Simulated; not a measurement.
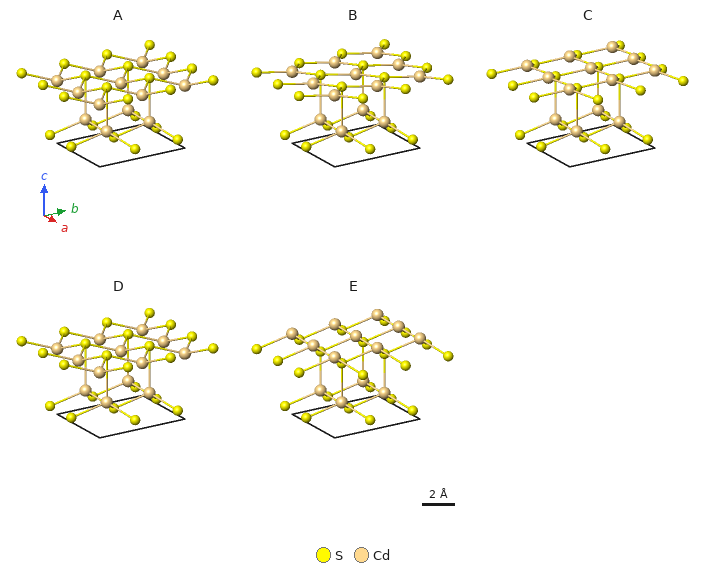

5 geometries from one constrained relaxation of a slab of composition CdS (cut from the F-43m phase), in shuffled order. A ball-and-stick model of the cell of the calculation, outlined in the plane, without the vacuum (origin shifted), seen slightly off an axis.

Case: clean slab, lower planes held. The slab is the (1 1 1) face of CdS. 8 atoms are held fixed.

The calculation used DFT PBE+D3(BJ), scalar-relativistic, plane waves, PAW. (plane-wave cutoff 420 eV; k-point mesh 2 × 2 × 1; occupations gaussian; smearing width 0.05 eV; no spin polarisation; dipole correction; atoms relaxed in a fixed cell; force threshold 0.03 eV/Å; at most 70 steps)

Q: Order the frames from highest to lowest energy.

A: E, C, B, D, A. They are steps 0, 2, 4, 6, 9, at +1.869 eV per cell of the calculation, +0.844 eV per cell of the calculation, +0.574 eV per cell of the calculation, +0.124 eV per cell of the calculation relative to the last. The energy falls by 1.869 eV per cell of the calculation in 8 accepted moves (9 points after the start). The largest force component left free by the constraints goes from 1.3 to 0.016 eV/Å. 1 step only repeated the SCF at the same geometry. The largest moves, 1.18 Å, are those of Cd atoms. Largest moves by element: Cd 1.18 Å, S 0.32 Å. The cell doesn't change. Near-neighbour distances that change, for instance: Cd–S 2.534 → 2.851 Å, Cd–S 2.534 → 2.476 Å. Among the angles between lasting bonds that change: Cd–S–Cd 109.5° → 74.8°, S–Cd–S 109.5° → 113.4°, Cd–S–Cd 109.5° → 113.4°. The run took 57 s on 4 threads of Arm Neoverse V1 (shared host), peak memory 1.7 GiB.
